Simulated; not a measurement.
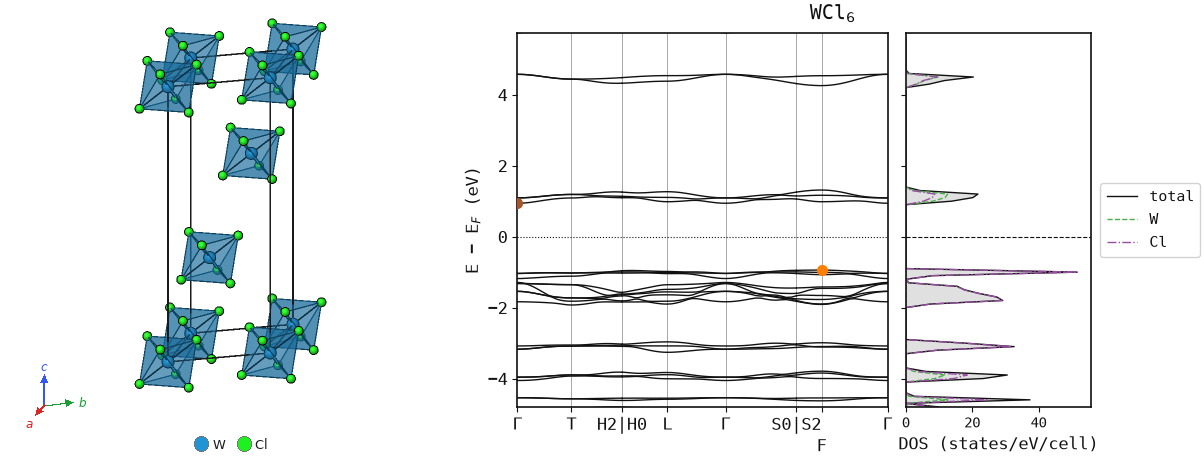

Band structure and density of states of WCl₆, space group R-3, 7 atoms in the cell, beside the structure. DFT PBE, scalar-relativistic, plane waves, PAW, no spin polarisation, 6×6×6 k mesh. Energies are counted from the Fermi level. The partial curves are projected on Löwdin-orthogonalised atomic shells.

A semiconductor. The gap along this path is 1.88 eV, from the valence-band top at F to the conduction-band bottom at Γ; the smallest direct gap, at F, is only slightly larger at 1.93 eV. The top valence level at F is a single band, not degenerate (spin aside). The next level lies only 0.06 eV lower. The top valence band spans 0.1 eV and the lowest conduction band 0.2 eV. The direct gaps are 2.11 eV at T, 1.98 eV at Γ and 1.93 eV at F.

Spin-orbit coupling is left out, which matters for W.

A run of the PBE single point behind this (7 atoms in its input) needed 2.7 min (wall time) on one thread of Arm Neoverse V2, with a peak memory of 0.99 GiB. The host was shared with other jobs. The program was a development build.
